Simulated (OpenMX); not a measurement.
## ZnCu: 7 runs along one coordinate

System: ZnCu (Pm-3m, 2 atoms in the cell).
Method: Kohn-Sham DFT of a periodic cell, PBE, OpenMX 2013 PBE set, no spin polarisation (OpenMX 3.8.5).

The 7 runs differ only in the geometry, by an even scaling of the cell at fixed fractional positions. The structure derives from an entry of the Crystallography Open Database.

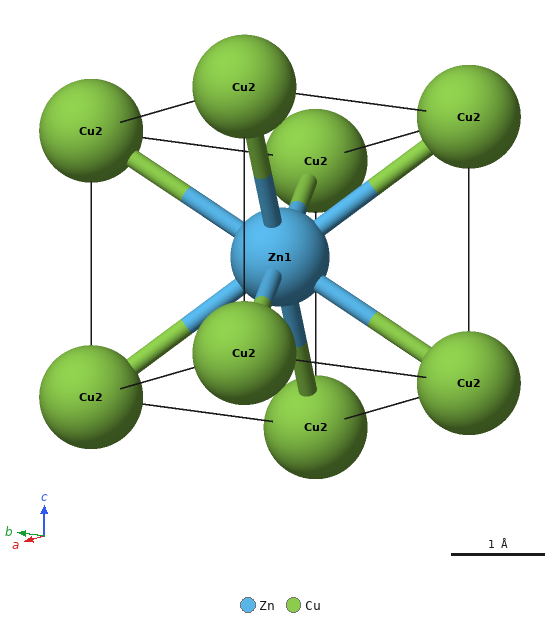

Figure 1. The structure of run 4 (ball-and-stick view of the cell of the calculation, seen at an oblique angle; atoms are numbered from 1 in the order of the input). An atom can appear more than once, as a periodic image.

## Input of run 4
```
System.CurrrentDirectory             ./
System.Name                          ZnCu
DATA.PATH                            ./DFT_DATA13
level.of.stdout                      1
level.of.fileout                     0
Species.Number                       2
<Definition.of.Atomic.Species
  Zn  Zn6.0H-s3p2d2          Zn_PBE13H
  Cu  Cu6.0H-s3p2d2          Cu_PBE13H
Definition.of.Atomic.Species>

Atoms.Number                         2
Atoms.SpeciesAndCoordinates.Unit     FRAC
<Atoms.SpeciesAndCoordinates
    1  Zn    0.5000000000    0.5000000000    0.5000000000  10.000 10.000
    2  Cu    0.0000000000    0.0000000000    0.0000000000   9.500  9.500
Atoms.SpeciesAndCoordinates>

Atoms.UnitVectors.Unit               Ang
<Atoms.UnitVectors
     2.9450000000    0.0000000000    0.0000000000
     0.0000000000    2.9450000000    0.0000000000
     0.0000000000    0.0000000000    2.9450000000
Atoms.UnitVectors>

scf.XcType                           GGA-PBE
scf.SpinPolarization                 off
scf.ElectronicTemperature            580.226
scf.energycutoff                     500.0
scf.maxIter                          100
scf.EigenvalueSolver                 band
scf.Kgrid                            9 9 9
scf.Mixing.Type                      rmm-diisk
scf.Init.Mixing.Weight               0.05
scf.Min.Mixing.Weight                0.001
scf.Max.Mixing.Weight                0.3
scf.Mixing.History                   25
scf.Mixing.StartPulay                8
scf.criterion                        1.0e-8
scf.stress.tensor                    on
MD.Type                              nomd
```

Command:
```bash
openmx ZnCu.dat -nt 1 > ZnCu.std
```

Run 6 has the same physical settings and fractional positions; its lattice vectors (Å) are:
```
   2.983754    0.000000    0.000000
   0.000000    2.983754    0.000000
   0.000000    0.000000    2.983754
```

## Results, with one run withheld

| run | volume per atom (Å³) | free energy per atom, from the lowest run given (meV) |
| --- | --- | --- |
| 1 | 12.005 | 51.05 |
| 2 | 12.260 | 30.88 |
| 3 | 12.516 | 16.28 |
| 4 | 12.771 | 6.51 |
| 5 | 13.026 | 1.13 |
| 6 | 13.282 | ? |
| 7 | 13.537 | 0.00 |

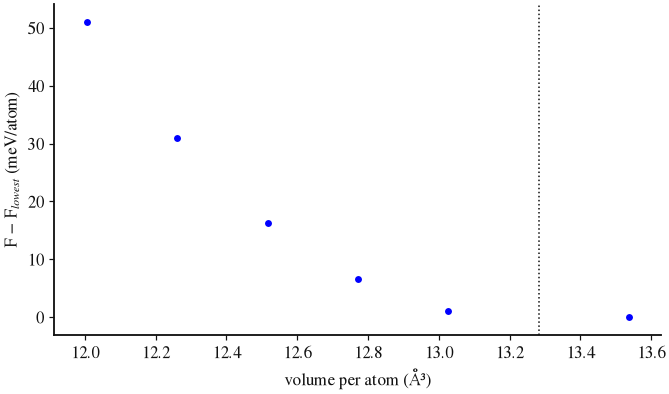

Figure 2. Free energy per atom of the runs given; the dotted line marks run 6.

Fit the runs given and predict run 6.

A cubic polynomial in V^(−2/3) (the Birch–Murnaghan form), fitted to the 6 runs given, misses them by at most 0.09 meV per atom. With x = V^(−2/3) − 0.18401 Å⁻², it reads F = 9.9355 + 3723.9 x + 3.3557e+05 x² + 3.053e+06 x³ (meV per atom). At run 6 it gives −0.95 meV per atom, and the run itself gives −1.00. The fit has its minimum at 13.320 Å³ per atom, where V d²F/dV² gives 94.9 GPa: the bulk modulus at this level, since symmetry fixes the shape and the positions.

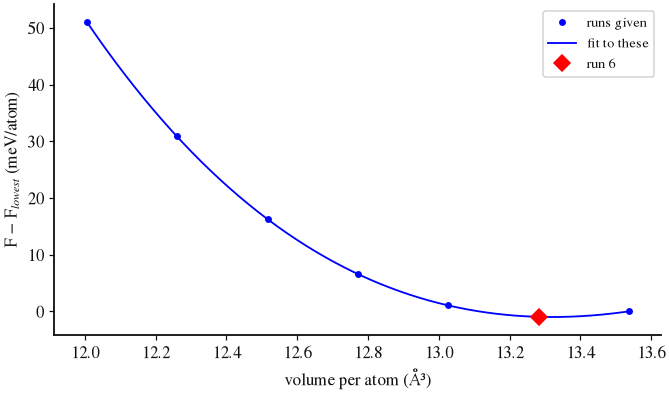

Figure 3. The fit and the withheld run.

## Some lines of the output (run 6)
```
[...]
  Cell_Volume =    179.260970785864 (Bohr^3)
        Total energy (Hartree) at MD = 1
   kloop=0
   kloop=1
   kloop=364
```

Notes: With a small basis of atomic orbitals these values can differ much from converged plane-wave results.

Time and hardware: 7 timed runs behind this (PBE single point; inputs of 2 atoms) took 2.4 to 3.5 min of wall time each (median 2.9 min), on one thread of Intel Xeon at 2.7 GHz. The hosts were shared with other jobs, which can slow a run.
